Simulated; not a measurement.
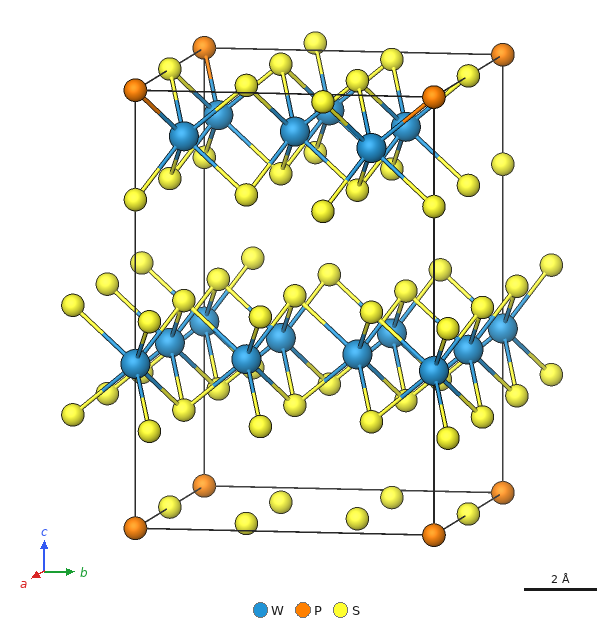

We look at a ball-and-stick model of the crystal slightly off an axis. The frame is the cell (the run's own, in a reduced setting); atoms at its boundary are shown with their periodic copies. A few atoms beyond the faces are included.

Unit-cell dimensions: a = 6.360 Å, b = 8.413 Å, c = 12.500 Å, α = 90.00°, β = 90.00°, γ = 100.89°.

Bond cut-offs: P–W up to 3.04 Å, S–W up to 3.04 Å (cut-off distances).

The composition is PW12S23.

### What is the coordination of S?

Three W in a trigonal pyramidal arrangement at about 2.4 Å.

### How far does the bonding extend?

The contacts within bonding distance build WS2 and PW6S11 layers parallel to (001).

The model was built from a structure as deposited in the Crystallography Open Database, repeated into a supercell with a point defect put in. Earlier steps of the study, as a rule a relaxation of our own, may have changed the cell and positions, so they can lie some per cent off the listed ones. The program was used for an electronic-structure calculation on it.

At this level of theory the run's own cell isn't at rest (forces up to 1.1 eV/Å), so its distances can differ from those at equilibrium, the more so the softer the solid.

Run time: a run of the calculation behind this (36 atoms in its input) took 1.7 min on 4 threads of Arm Neoverse V1, with a peak memory of 3.1 GiB. Launch command: `dft run input.yaml --threads 4 --pin off --max-ram 8192MiB --backend cpu --events-out ev --progress --plain --runs-dir out`. The host was shared, so the time is rough. The program was a development build.
